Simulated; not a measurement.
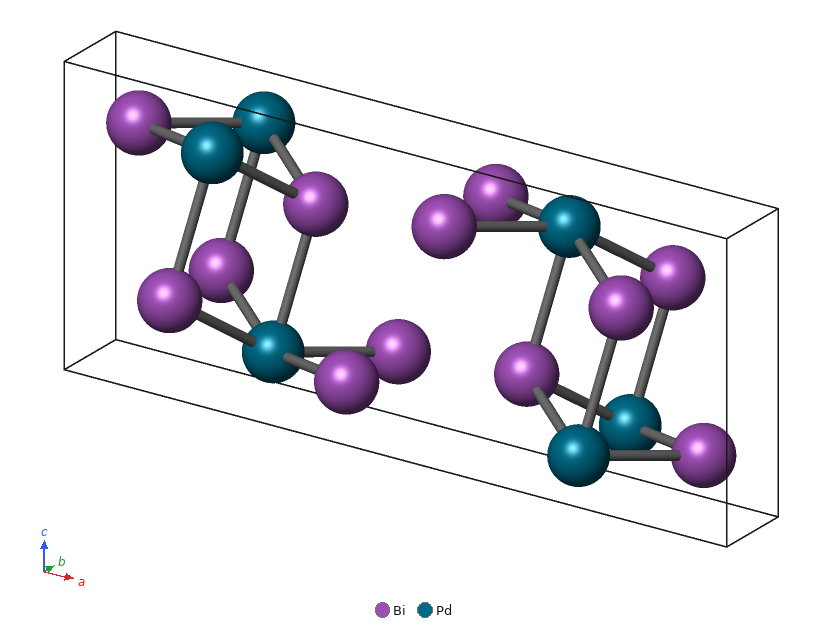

Ball-and-stick drawing of the structure, looking slightly off an axis. The edges of the conventional unit cell are marked. Cell: a = 12.92 Å, b = 4.34 Å, c = 5.76 Å, α = 90.00°, β = 103.18°, γ = 90.00°.

Its origin is a structure as deposited in the Crystallography Open Database. Earlier steps of the study may have refined or changed the cell and positions. It was run through an electronic-structure code as a DFT input.

> Describe the arrangement of the atoms.

Chemical formula Bi$_{2}$Pd. The lattice is base-centred monoclinic and the space group C2/m (No. 12). The cell holds 12 atoms (8 Bi, 4 Pd), Z = 4. By contacts within bonding range, the coordination numbers are Bi 4 and Pd 9.

Run with an electronic-structure code, DFT PBE, scalar-relativistic, plane waves, PAW and these settings: plane waves up to 420 eV, k-points about 0.19 Å⁻¹ apart, Gaussian smearing of 0.1 eV, no spin polarisation.

> Is it conducting or gapped at this level?

No gap: in this calculation bands cross the Fermi level.

> What does a Bader analysis give?

Bi +0.18 to +0.35 e; Pd -0.53 e.

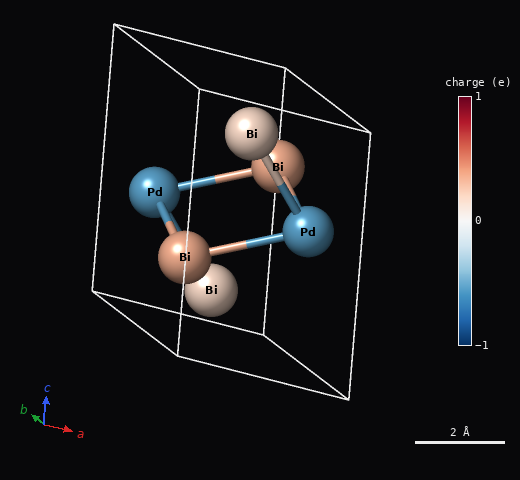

The atoms coloured by those charges. The run's cell of 6 atoms is drawn in a reduced setting, so axes and origin can differ from the first picture.

> Do the forces and the stress vanish for this geometry?

Yes. All forces vanish to within 0.01 eV/Å. The pressure is 0.0 GPa, close to zero.

Run time: the PBE single point behind this (6 atoms in its input) took 6.4 min (wall time) on one thread of Arm Neoverse V2, with a peak memory of 1.8 GiB. The command was `dft run input.yaml --threads 1 --pin off --max-ram 2560MiB --backend cpu --events-out ev --progress --plain --runs-dir out`. The host was shared, so the time is rough. The program was a development build.
